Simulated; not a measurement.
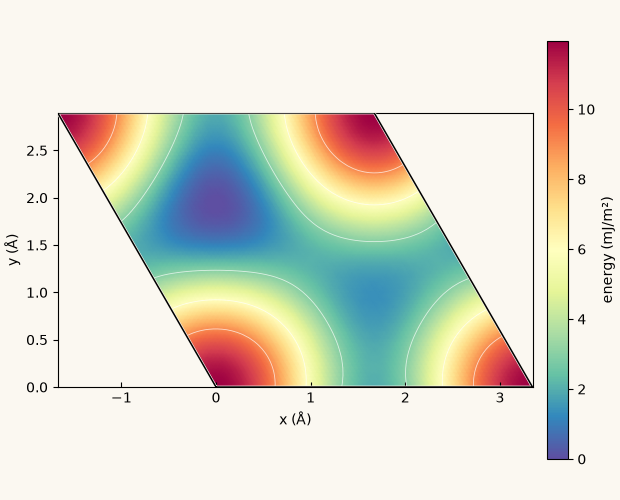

A bilayer of two TaS₂ sheets (1T type) (6 atoms in the cell). The upper layer of a bilayer is slid over the lower one; relaxed at each slide: nothing; the origin of the map has S4 above S3; the distance between the facing planes is held at 3.79 Å. Places are given modulo a cell vector. The map is drawn in real space over the plane of the slide. The grid has 6 × 6 points; 10 points were computed and 26 follow by symmetry. Energies: mJ/m², counted from the lowest grid point. At a held distance the lowest stacking need not be the one that binds best once the distance relaxes. The calculation used an electronic-structure code, DFT PBE+D3(BJ), scalar-relativistic, plane waves, PAW. Settings: cutoff 420 eV, k-mesh 12×12×1, gaussian smearing 0.1 eV, no spin polarisation.

Drawn: a smooth colour map with a few white contour lines, the outline of one cell of the plane. Between grid points the surface is interpolated.

The lowest grid point is at (2/6, 4/6) of the cell vectors. There is a further well near (4/6, 2/6) of the cell vectors (1.4 mJ/m² above the lowest at that grid point). The highest grid point, (0/6, 0/6) of the cell vectors, lies 11.9 mJ/m² above the lowest. On the interpolated surface the easiest way out of the lowest well to the well at (4/6, 2/6) of the cell vectors passes a barrier of about 2.1 mJ/m². Facing atoms of the upper layer at the lowest point: S above S of a deeper plane, the Ta behind them above Ta; at the highest: S above S, the Ta behind them above S.

The scan is repeated with another setting: the distance between the facing planes is held at 3.54 Å; all else is set up alike.

Question: How does the landscape change?

Answer: The lowest place stays at (2/6, 4/6) of the cell vectors. The span from the lowest to the highest grid point grows from 11.9 to 31.3 mJ/m². The easiest pass out of the lowest well goes from about 2.1 to about 5.1 mJ/m² on the interpolated surfaces. Higher wells of the new map: (4/6, 2/6) of the cell vectors, 3.5 mJ/m² up (that grid point lay 1.4 mJ/m² up before). Closer layers feel more of the short-range repulsion between facing atoms, which depends on the stacking. In the new map: facing atoms of the upper layer at the lowest point: S above S of a deeper plane, the Ta behind them above Ta; at the highest: S above S, the Ta behind them above S.

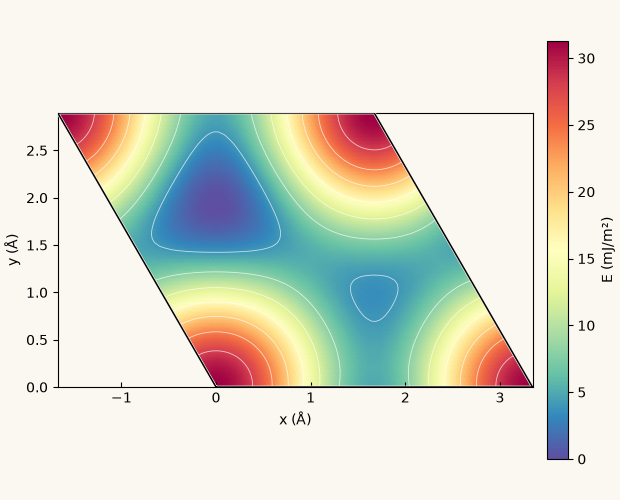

The map after the change, on a colour scale of its own. The picture shows a smooth colour map with a few white contour lines, the outline of one cell of the plane. Between grid points the surface is interpolated.

Cost: of two timed runs behind this (inputs of 6 atoms), the shorter needed 3.8 min of wall time and the longer 8.4 min, on one thread of Arm Neoverse N1 or Arm Neoverse V2. Launch command: `dft run input.yaml --threads 1 --pin off --max-ram 3072MiB --backend cpu --events-out ev --progress --plain --runs-dir out`. The hosts were shared with other jobs. The program was a development build.
